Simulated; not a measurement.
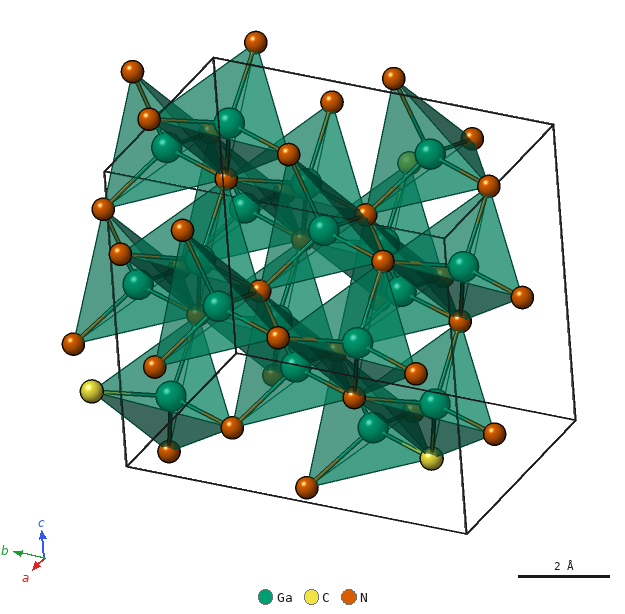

Shown here is a polyhedral view of the crystal, taken from a general direction. Lines trace the edges of the simulation cell. Some neighbours outside the box are added. Cell: a = 7.653 Å, b = 7.653 Å, c = 7.653 Å, α = 78.22°, β = 78.22°, γ = 78.22°.

Describe the crystal.

- The stoichiometry is Ga₁₈CN₁₇.
- Space group: R3m (No. 160). Lattice: rhombohedral (trigonal R).
- Counting shared atoms by their share gives 18 Ga, 1 C, 17 N, or 36 atoms.
- Each C has four Ga in a tetrahedral arrangement at about 1.9 Å. Each N is bonded to four Ga in a tetrahedral arrangement at about 1.9 to 2.0 Å.
- Numbers of contacts at bonding distance: Ga 4.
- The bonds build a three-dimensional framework.

Starting structure: a structure listed in the Materials Project, repeated into a supercell with a point defect put in. The atoms were relaxed in a fixed cell with DFT PBE, scalar-relativistic, plane waves, PAW.

The PBE relaxation behind this (36 atoms in its input) needed 54 s of wall time on 4 threads of virtual AMD Turin (Zen 5), with a peak memory of 1.8 GiB. The host was shared, and the program was a development build.
